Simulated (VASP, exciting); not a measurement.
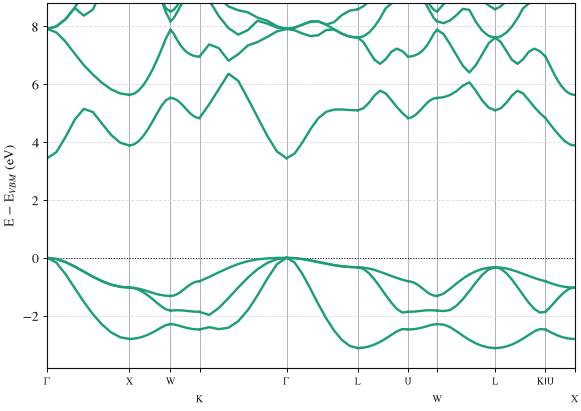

Band structure. Energies are counted from the top of the valence band.

Which system does the plot belong to?
A. MoSi$_{2}$, space group I4/mmm, 3 atoms in the primitive cell (a = 3.200 Å, c = 7.861 Å (tetragonal axes)); PBE
B. rocksalt ScS, space group Fm-3m, 2 atoms in the primitive cell (cubic a = 5.166 Å); PBE
C. zincblende MgS, space group F-43m (No. 216), 2 atoms in the primitive cell (cubic a = 5.666 Å); PBE

Answer. C. The bands leave a gap. The gap along this path is 3.44 eV and direct: both edges lie at Γ. Three bands meet at the valence-band top at Γ: it is triply degenerate (spin aside). The top valence band spans 1.3 eV and the lowest conduction band 2.9 eV. A face-centred cubic lattice: the path Γ–X–W–K–Γ–L–U–W–L–K|U–X runs through the special points of its Brillouin zone.

Method: PBE, VASP PAW PBE potentials, release 64 (S_GW, Mg_GW), no spin polarisation, no spin-orbit coupling, 8×8×8 k mesh, 450 eV cutoff (VASP 6.6.1).

LDA, GGA and most meta-GGA functionals understate gaps. The usual form of MgS is rocksalt. The cell was derived from a database entry in an earlier step, so it needn't be the measured one.
